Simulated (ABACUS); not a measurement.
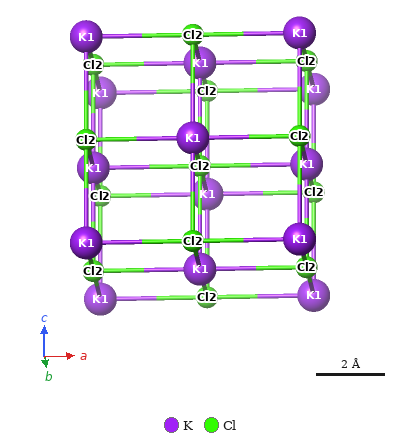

**Figure 1.** The input geometry (ball-and-stick view of the cell 4 times as large as that of the calculation, set on its symmetry axes, seen at an oblique angle; atoms are numbered from 1 in the order of the input). Near neighbours in the crystal (not all of them lie inside the picture): K has 6 Cl at 3.15 Å; Cl has 6 K at 3.15 Å.

# Electronic-structure run of KCl (part 1 of 2)

The run: band-structure run of KCl (2 atoms in the cell). Method and program: Kohn-Sham DFT of a periodic cell, RPBE, SG15 ONCV 1.2 PBE, no spin polarisation (ABACUS 3.10.1).

The structure derives from an entry of the Crystallography Open Database.

## Log
```
ABACUS v3.10.1

               Atomic-orbital Based Ab-initio Computation at UStc

 ------------------------------------------------------------------------------------

 READING GENERAL INFORMATION
                           global_out_dir = OUT.KCl/
                           global_in_card = INPUT
                               pseudo_dir = ./
                              orbital_dir =
                                    DSIZE = 4
                                    GSIZE = 1

 READING UNITCELL INFORMATION
                                    ntype = 2
                  lattice constant (Bohr) = 1.88973
              lattice constant (Angstrom) = 1

 READING ATOM TYPE 1
                               atom label = K
                      L=0, number of zeta = 1
                      L=1, number of zeta = 1
                      L=2, number of zeta = 1
             number of atom for this type = 1

 READING ATOM TYPE 2
                               atom label = Cl
                      L=0, number of zeta = 1
                      L=1, number of zeta = 1
                      L=2, number of zeta = 1
             number of atom for this type = 1

                        TOTAL ATOM NUMBER = 2
DIRECT COORDINATES
    atom                   x                   y                   z     mag                  vx                  vy                  vz
taud_K1            0.0000000000        0.0000000000        0.0000000000  0.0000        0.0000000000        0.0000000000        0.0000000000
taud_Cl1            0.5000000000        0.5000000000        0.5000000000  0.0000        0.0000000000        0.0000000000        0.0000000000

                          Volume (Bohr^3) = 420.434
                             Volume (A^3) = 62.3018

 Lattice vectors: (Cartesian coordinate: in unit of a_0)
                   +0            +3.14647            +3.14647
             +3.14647                  +0            +3.14647
             +3.14647            +3.14647                  +0
 Reciprocal vectors: (Cartesian coordinate: in unit of 2 pi/a_0)
            -0.158908           +0.158908           +0.158908
            +0.158908           -0.158908           +0.158908
            +0.158908           +0.158908           -0.158908
 The esolver type has been set to : ksdft_pw

                PAO radial cut off (Bohr) = 10

 Read in pseudopotential file is K_ONCV_PBE-1.2.upf
                     pseudopotential type = NC
          exchange-correlation functional = PBE
                 nonlocal core correction = 0
                        valence electrons = 9
                                     lmax = 2
                           number of zeta = 0
                     number of projectors = 6
                           L of projector = 0
                           L of projector = 0
                           L of projector = 1
                           L of projector = 1
                           L of projector = 2
                           L of projector = 2
 XC functional updated to : GGA_X_RPBE+GGA_C_PBE
          exchange-correlation functional = GGA_X_RPBE+GGA_C_PBE
                PAO radial cut off (Bohr) = 10

 Read in pseudopotential file is Cl_ONCV_PBE-1.2.upf
                     pseudopotential type = NC
          exchange-correlation functional = PBE
                 nonlocal core correction = 0
                        valence electrons = 7
                                     lmax = 1
                           number of zeta = 0
                     number of projectors = 4
                           L of projector = 0
                           L of projector = 0
                           L of projector = 1
                           L of projector = 1
 XC functional updated to : GGA_X_RPBE+GGA_C_PBE
          exchange-correlation functional = GGA_X_RPBE+GGA_C_PBE
     initial pseudo atomic orbital number = 0

 SETUP THE ELECTRONS NUMBER
             electron number of element K = 9
       total electron number of element K = 9
            electron number of element Cl = 7
      total electron number of element Cl = 7
            AUTOSET number of electrons:  = 16
                           occupied bands = 8
                                   NBANDS = 18
                                   NLOCAL = 18

%%%%%%%%%%%%%%%%%%%%%%%%%%%%%%%%%%%%%%%%%%%%%%%%%%%%%%%%%%%%%%%%%%%%%%%%%%%%%%%%%%%%%%%%%%%%%%%%%%%%%%%%%%
 Warning: the number of valence electrons in pseudopotential > 1 for K: [Ar] 4s1
 Pseudopotentials with additional electrons can yield (more) accurate outcomes, but may be less efficient.
 If you're confident that your chosen pseudopotential is appropriate, you can safely ignore this warning.
%%%%%%%%%%%%%%%%%%%%%%%%%%%%%%%%%%%%%%%%%%%%%%%%%%%%%%%%%%%%%%%%%%%%%%%%%%%%%%%%%%%%%%%%%%%%%%%%%%%%%%%%%%

 SETUP THE PLANE WAVE BASIS
 energy cutoff for charge/potential (unit:Ry) = 296
            fft grid for charge/potential = [ 48, 48, 48 ]
                        fft grid division = [ 1, 1, 1 ]
        big fft grid for charge/potential = [ 48, 48, 48 ]
                                     nbxx = 110592
                                     nrxx = 110592

 SETUP PLANE WAVES FOR CHARGE/POTENTIAL
                    number of plane waves = 36085
                         number of sticks = 1429

 PARALLEL PW FOR CHARGE/POTENTIAL
     PROC   COLUMNS(POT)             PW
        1           1429          36085
 --------------- sum -------------------
        1           1429          36085
                            number of |g| = 356
                                  max |g| = 26.7669
                                  min |g| = 0

----------- Double Check Mixing Parameters Begin ------------
mixing_type: broyden
mixing_beta: 0.7
mixing_gg0: 1
mixing_gg0_min: 0.1
mixing_ndim: 8
----------- Double Check Mixing Parameters End ------------

 LATTICE VECTORS: (CARTESIAN COORDINATE: IN UNIT OF A0)
                   +0            +3.14647            +3.14647
             +3.14647                  +0            +3.14647
             +3.14647            +3.14647                  +0
                       right hand lattice = 1
                                   NORM_A = 4.44978
                                   NORM_B = 4.44978
                                   NORM_C = 4.44978
                           ALPHA (DEGREE) = 60
                           BETA  (DEGREE) = 60
                           GAMMA (DEGREE) = 60

 The lattice vectors have been changed (STRU_SIMPLE.cif)

(for optimal symmetric configuration:)
                             BRAVAIS TYPE = 3
                     BRAVAIS LATTICE NAME = 03. Cubic F (face-centered)
                                    ibrav = 3
                                    IBRAV = 3
                                  BRAVAIS = FACE CENTERED CUBIC
                       LATTICE CONSTANT A = 6.29294
Original cell was already a primitive cell.
                        ROTATION MATRICES = 48
              PURE POINT GROUP OPERATIONS = 48
                   SPACE GROUP OPERATIONS = 48
                              POINT GROUP = O_h
               POINT GROUP IN SPACE GROUP = O_h

 SETUP K-POINTS
                                    nspin = 1
                   Input type of k points = Monkhorst-Pack(Gamma)
                                   nkstot = 216
                       right hand lattice = 1
(for reciprocal lattice: )
                             BRAVAIS TYPE = 2
                     BRAVAIS LATTICE NAME = 02. Cubic I (body-centered)
                                    ibrav = 2
                       right hand lattice = 1
(for k-lattice: )
                             BRAVAIS TYPE = 2
                     BRAVAIS LATTICE NAME = 02. Cubic I (body-centered)
                                    ibrav = 2
                       right hand lattice = 1
                        ROTATION MATRICES = 48
                               nkstot_ibz = 16
K-POINTS REDUCTION ACCORDING TO SYMMETRY
     IBZ    DIRECT_X    DIRECT_Y    DIRECT_Z  WEIGHT  ibz2bz
       1  0.00000000  0.00000000  0.00000000  0.0046       0
       2  0.16666667  0.16666667  0.16666667  0.0370       1
       3  0.33333333  0.33333333  0.33333333  0.0370       2
       4  0.50000000  0.50000000  0.50000000  0.0185       3
       5  0.16666667  0.16666667  0.00000000  0.0278       7
       6  0.33333333  0.33333333  0.16666667  0.1111       8
       7  0.50000000  0.50000000  0.33333333  0.1111       9
       8  0.50000000  0.33333333  0.33333333  0.1111      10
       9  0.33333333  0.16666667  0.16666667  0.0556      11
      10  0.33333333  0.33333333  0.00000000  0.0278      14
      11  0.50000000  0.50000000  0.16666667  0.1111      15
      12 -0.33333333  0.33333333  0.33333333  0.0556      16
      13  0.50000000  0.50000000  0.00000000  0.0139      21
      14  0.50000000  0.33333333  0.16666667  0.1111      51
      15  0.50000000  0.33333333 -0.33333333  0.1111      52
      16  0.50000000  0.33333333 -0.16666667  0.0556      58

                               nkstot now = 16
[... K-POINTS DIRECT COORDINATES: 16 rows ...]

           k-point number in this process = 4
       minimum distributed K point number = 4
[... stars of the k points ...]

[... K-POINTS CARTESIAN COORDINATES: 4 rows ...]

[... K-POINTS DIRECT COORDINATES: 4 rows ...]

 SETUP PLANE WAVES FOR WAVE FUNCTIONS
     energy cutoff for wavefunc (unit:Ry) = 74
              fft grid for wave functions = [ 48, 48, 48 ]
                    number of plane waves = 5209
                         number of sticks = 397

 PARALLEL PW FOR WAVE FUNCTIONS
     PROC   COLUMNS(POT)             PW
        1            397           5209
 --------------- sum -------------------
        1            397           5209

 SETUP NONLOCAL PSEUDOPOTENTIALS IN PLANE WAVE BASIS
 K non-local projectors:
 projector 1 L=0
 projector 2 L=0
 projector 3 L=1
 projector 4 L=1
 projector 5 L=2
 projector 6 L=2
 Cl non-local projectors:
 projector 1 L=0
 projector 2 L=0
 projector 3 L=1
 projector 4 L=1
      TOTAL NUMBER OF NONLOCAL PROJECTORS = 26

 Init Non-Local PseudoPotential table :
 Init Non-Local-Pseudopotential done.

                                     npwx = 4573

 -------------------------------------------
 SELF-CONSISTENT
 -------------------------------------------
                                 init_chg = atomic

 PW ALGORITHM --------------- ION=   1  ELEC=   1--------------------------------

 Density error is 0.177564903267
                          Error Threshold = 0.01
----------------------------------------------------------
     Energy           Rydberg                 eV
----------------------------------------------------------
 E_KohnSham     -87.3401382024       -1188.3235436605
 E_Harris       -87.7539493034       -1193.9537325287
 E_Fermi        0.2302832260         3.1331640275
----------------------------------------------------------

 PW ALGORITHM --------------- ION=   1  ELEC=   2--------------------------------

 Density error is 0.0119922272796
                          Error Threshold = 0.00110978064542
----------------------------------------------------------
     Energy           Rydberg                 eV
----------------------------------------------------------
 E_KohnSham     -87.3894007893       -1188.9937955405
 E_Harris       -87.5869107450       -1191.6810563497
 E_Fermi        0.2682763415         3.6500868831
----------------------------------------------------------

 PW ALGORITHM --------------- ION=   1  ELEC=   3--------------------------------

 Density error is 0.00128440513509
                          Error Threshold = 7.49514204977e-05
```

The command was `OMP_NUM_THREADS=1 mpirun -np 4 abacus > log`.
